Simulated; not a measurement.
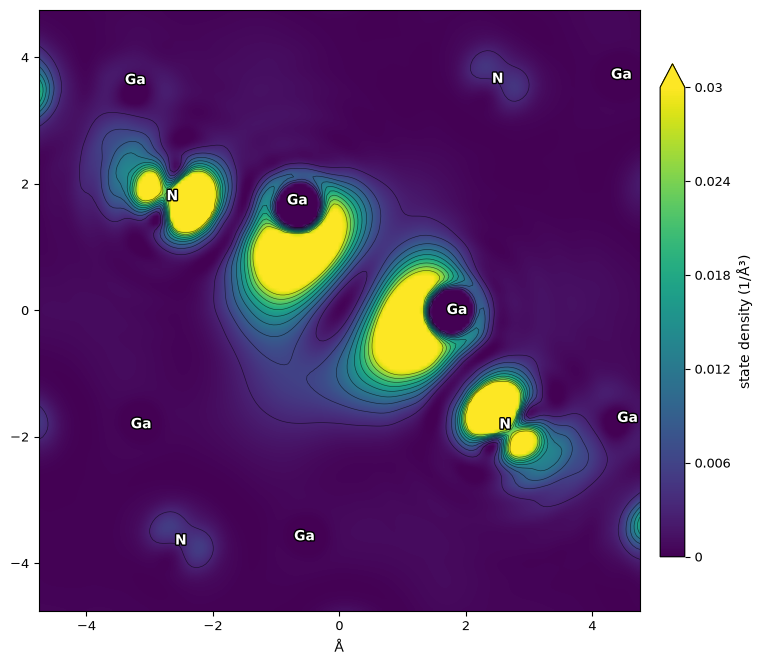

The picture shows: A nitrogen vacancy in AlGaN2 (64-site supercell, relaxed). Density of the Kohn–Sham states between −0.25 and +0.25 eV from the Fermi level, scaled to one electron: a map on a plane through the defect site (centre) and two of its neighbours; periodic copies of the defect may show near the edges.

Host space group P-4m2; k mesh 2×2×2, Gaussian smearing of 0.05 eV; spin-polarised. The host cell comes from a database of computed structures, not from a measurement. Periodic copies of the defect are only 8.9 Å apart, so its states may overlap. The defect started at one place with small seeded moments; other sites and spin states weren't tried.

Theory: DFT PBE, scalar-relativistic, plane waves, PAW.

Core electrons are frozen (PAW), so the fields are smoothed inside the atomic spheres.

Is this a localised defect state, and where does it sit?

The summed density of these states is localised: about 60 % of it stands above the even share that like atoms far from the site hold, and about 40 % lies on the four atoms within 1.9 Å of the site, out of 63. The largest shares are on two Ga atoms 1.9 Å from the site (35 % together) and two N atoms 3.2 Å from the site (15 % together).
Shares are sums over atomic cells sized by the Bader volumes.
Projected on a minimal set of atomic orbitals, a measure other than the cells, its character is Ga 4p (25 %), N 2p (25 %) and Ga 4s (20 %).
The window holds 2.5 one-electron states a cell.
The perfect supercell's gap on this k mesh is 2.8 eV (semilocal functionals narrow gaps, and a coarse mesh can miss the band edges).

Run times: 4.5 min (state densities), 11 s (perfect supercell) and 4.6 min (neutral defect), on 8 threads of Arm Neoverse N1, on a shared host.
